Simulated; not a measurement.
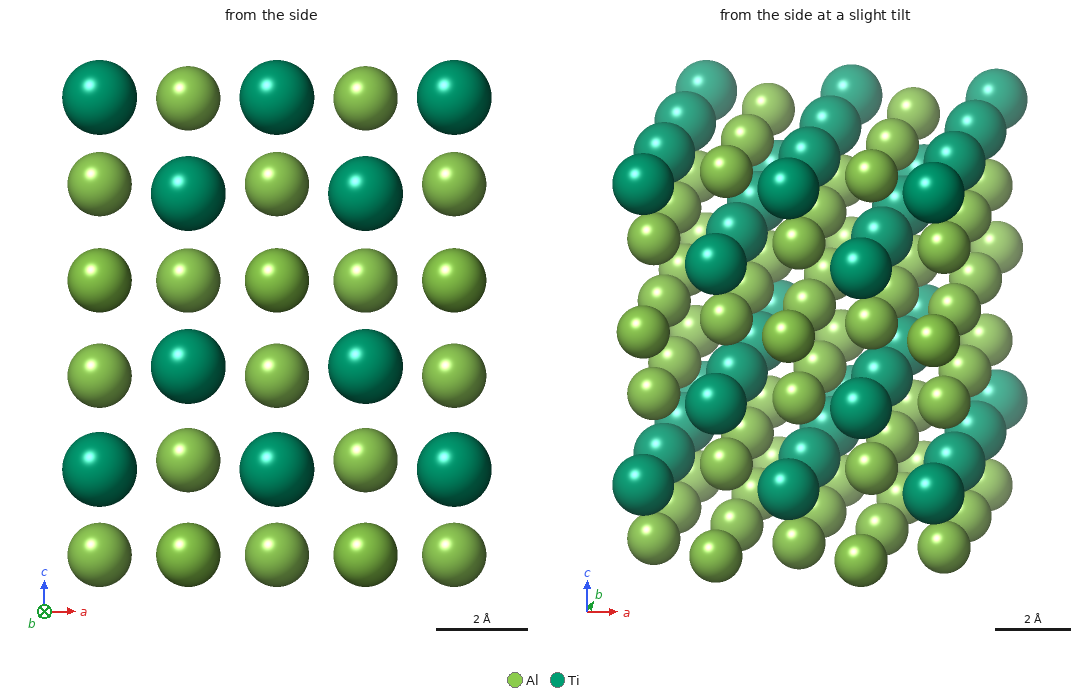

A spheres-only picture of a periodic slab, seen from the side and from the side at a slight tilt. The surface normal points up in side views; the vacuum is left out. 2×3 cells are drawn in the plane, with atoms at the edges repeated.

The cell holds 4 Ti, 8 Al. The slab was cut from bulk TiAl2 (Cmmm).

### What do the upper and lower surfaces expose?

The top face ends in Al and Ti, the bottom face in Al. The faces differ, so the slab can carry a dipole.

### What is its extent along the surface normal?

About 10 Å from the lowest to the highest atom.

### Write the layer sequence, upper face first.

Six planes: TiAl / TiAl / Al / TiAl / TiAl / Al.

### Which lattice plane is parallel to the surface?

(0 1 0).

Method: DFT PBE, scalar-relativistic, plane waves, PAW; a 420 eV plane-wave basis, the zone sampled with 7×7×1 points, Gaussian smearing of 0.1 eV, no spin polarisation.

### How much energy takes an electron from the Fermi level to the vacuum on each side?

4.08 eV at the top and 4.35 eV at the bottom.

The initial geometry was a structure based on an entry of the Crystallography Open Database, from which, or from its relaxed cell, a slab was cut. The atoms were relaxed in a fixed cell with the program, DFT PBE, scalar-relativistic, plane waves, PAW, but for six held in place.

Timing: a run of the PBE relaxation behind this (12 atoms in its input) took 33 s of wall time on 4 threads of Intel Xeon Platinum 8375C (Ice Lake), with a peak memory of 0.96 GiB. The command was `dft run input.yaml --threads 4 --pin off --max-ram 10240MiB --backend cpu --events-out ev --progress --plain --runs-dir out`. The host was shared with other jobs. The program was a development build.
